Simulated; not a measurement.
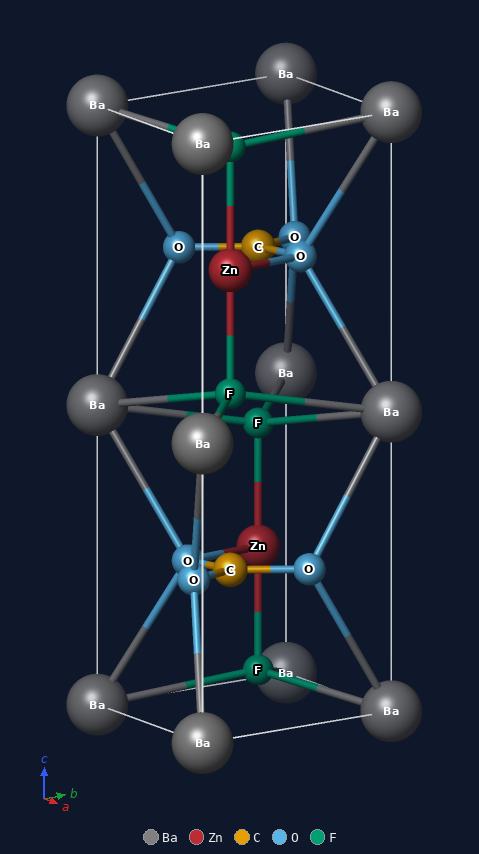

A ball-and-stick rendering, viewed slightly off an axis. The frame is the conventional unit cell; atoms at its boundary are shown with their periodic copies.

The composition is BaZnCO3F2.

> Which atoms are bonded to O?

Two Ba, one Zn and one C in a distorted tetrahedral arrangement.

> What are the neighbours of C?

Three O in a trigonal planar arrangement.

> Is the bonded network molecular, chain-like, layered or three-dimensional?

With all bonds counted the structure is a three-dimensional framework. Leaving out the bonds to Ba, what remains is ZnCO3F2 layers parallel to (001).

Its origin is a structure as deposited in the Crystallography Open Database. The atoms were relaxed in a fixed cell with DFT, PBE, plane-wave PAW, scalar-relativistic, frozen cores.

Time and hardware: the run behind this (16 atoms in its input) took 22 s (wall time) on one thread of Intel Xeon 6975P-C (Granite Rapids), with a peak memory of 0.57 GiB. The host was shared with other jobs. The program was a development build.
